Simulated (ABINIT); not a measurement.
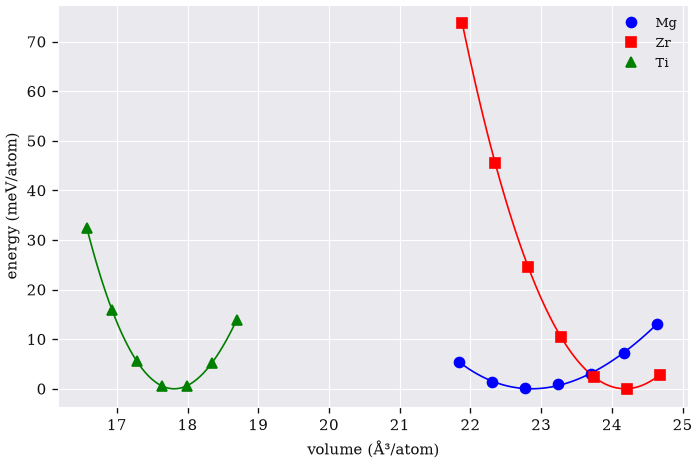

The picture above shows the energy against volume, with one curve for each element, for Mg, Ti and Zr (all in space group P6_3/mmc (No. 194)).

Calculation (ABINIT 10.8.3): plane-wave DFT, no spin polarisation; energies at scaled volumes of the given cell, shape and fractions fixed, counted from the fit's minimum, third-order Birch-Murnaghan fit. Level: rPW86PBE.

- occupations: Fermi–Dirac
- smearing width: 0.05 eV
- potentials: JTH PAW PBE v2.0

Settings that differ: Mg: wave cutoff 408 eV, k mesh 10×10×5; Zr: wave cutoff 463 eV, k mesh 9×9×5; Ti: wave cutoff 408 eV, k mesh 10×10×6.

Q: Order the curves by fitted equilibrium volume, smallest first.

A: Ti 17.810, Mg 22.863, Zr 24.186 Å³/atom.

Q: Order the curves by fitted bulk modulus, smallest first.

A: Mg 34.8, Zr 93.3, Ti 109.1 GPa.

Caveats: pressures at fixed basis lie under the slope of the energies; the cutoff is too low for a sound stress, which is left out (Mg); the atomic fractions, and in a volume scan the shape, are frozen while scaling, which makes layered, chain and framework solids too stiff.

Timing: 3 timed runs behind this (rPW86PBE equation of state; inputs of 2 atoms) took 93 s to 2.6 min of wall time each, on one thread of various Arm Neoverse and Intel Xeon processors. Launch command: `abinit run.abi > log 2>&1`. The hosts were shared, so the times are rough.
